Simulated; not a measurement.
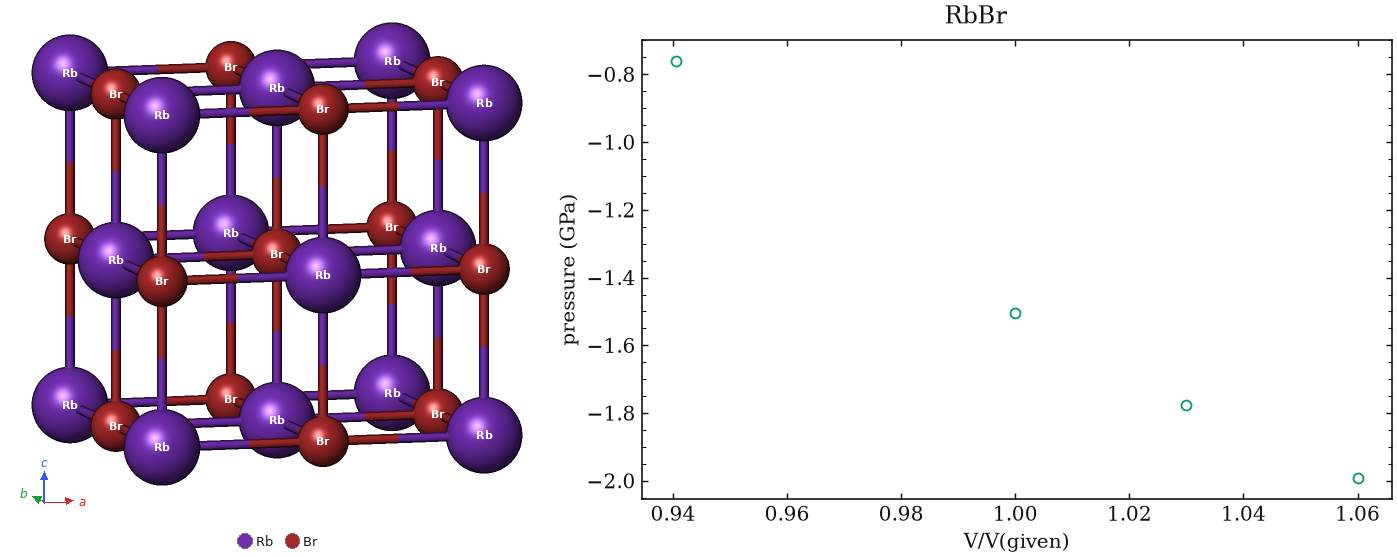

Plotted: pressure against V/V(given) for RbBr, space group Fm-3m (No. 225). The conventional cell is drawn beside the plot.

Cell as given: a = 4.887 Å, b = 4.887 Å, c = 4.887 Å, α = 60.00°, β = 60.00°, γ = 60.00°; 2 atoms.

How it was computed, with an electronic-structure code: periodic Kohn-Sham DFT of a crystal at fixed atoms, scaled to the stated factor times the given cell; pressure positive in compression. Level: LDA.

| setting | value |
| --- | --- |
| method | frozen-core PAW |
| relativity | scalar |
| k mesh | 6×6×6 |
| occupations | Fermi–Dirac |
| smearing width | 0.03 eV |
| wave cutoff | 420 eV |
| PAW set | soft_2 |

V(given) is 41.28 Å³/atom.

The point at V/V(given) 0.970 is left out of the plot. What does the calculation give there?

| V/V(given) | pressure (GPa) |
| --- | --- |
| 0.970 | −1.168 |

Note: PAW files made with PBE; the volumes run don't bracket the minimum of the energy, so any equilibrium value is extrapolated.

Run times: 5 timed runs behind this (inputs of 2 atoms) took 1.5 to 11 s of wall time each (median 1.6 s), on one thread (processor not recorded). The program was a development build.
